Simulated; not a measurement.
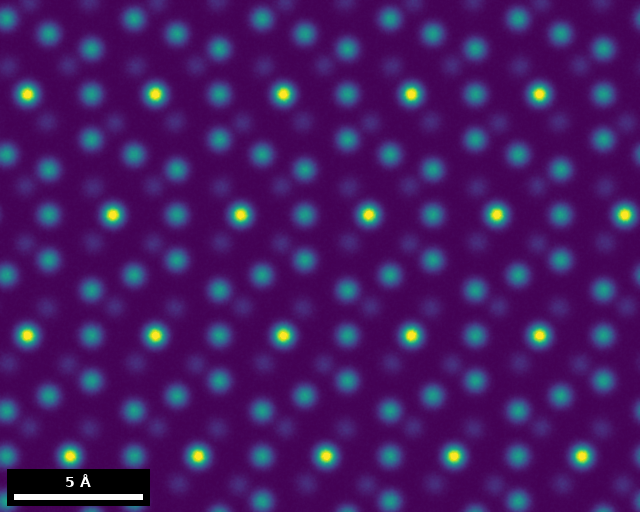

Z-contrast image of Co₃O₄ (Fd-3m, No. 227) along [110]. Simulated incoherent Z contrast: every atom adds Z^1.8 spread by a probe of 0.62 Å full width; channelling and multiple scattering are left out. Shot noise was added.

One planar defect was built into the perfect crystal by geometry alone, without relaxation. Host structure: a calculation's starting geometry.

> Where does the periodic pattern break, and how?

A twin boundary runs horizontally about 8 Å below the top edge. The part above it is the mirror image of the part below, so slanted rows of columns change direction there; the row on the boundary belongs to both.

The calculation behind this (14 atoms in its input) took 9.2 s of wall time on 2 threads of Arm Neoverse V1, with a peak memory of 0.5 GiB. The host was shared with other jobs. The program was a development build.
